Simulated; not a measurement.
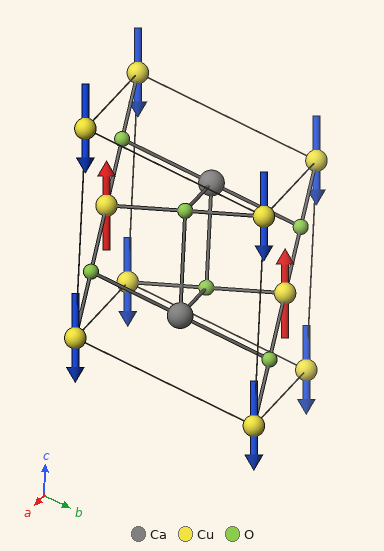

The figure gives a ball-and-stick picture of the atoms, viewed slightly off an axis. The lines enclose the cell (the run's own, in a reduced setting); boundary atoms appear with their images. Arrows are the site magnetic moments above 0.25 μB (those induced on non-metal atoms are left out); longer means larger, and red and blue are up and down (without spin-orbit coupling the axis itself is arbitrary).

This is the lowest state found for CaCuO₂. Electronic-structure method: DFT, PAW plane waves, PBE+U. Parameters: a basis cut at 420 eV, k-points about 0.30 Å⁻¹ apart, Fermi-Dirac smearing of 0.1 eV, U_eff = 3.87 eV on Cu d, U_eff = 3.46 eV on O p, collinear spins.

Read the magnetic state from the picture.

Antiferromagnetic (within this cell). Site moments: 1 Cu +0.5 μB and 1 Cu −0.5 μB. The net spin moment of the whole cell is 0.0 μB.

The model was built from an entry, possibly a prediction, of the Crystallography Open Database, scaled to 103.4 % of the listed volume. It is drawn as it came out of a relaxation with DFT, PAW plane waves, PBE+U.

Timing: the run behind this (8 atoms in its input) needed 12 min on 2 threads of Arm Neoverse V1. The command was `dft run input.yaml --threads 2 --pin off --max-ram 4096MiB --backend cpu --events-out ev --progress --plain --runs-dir out`. The host was shared with other jobs. The program was a development build.
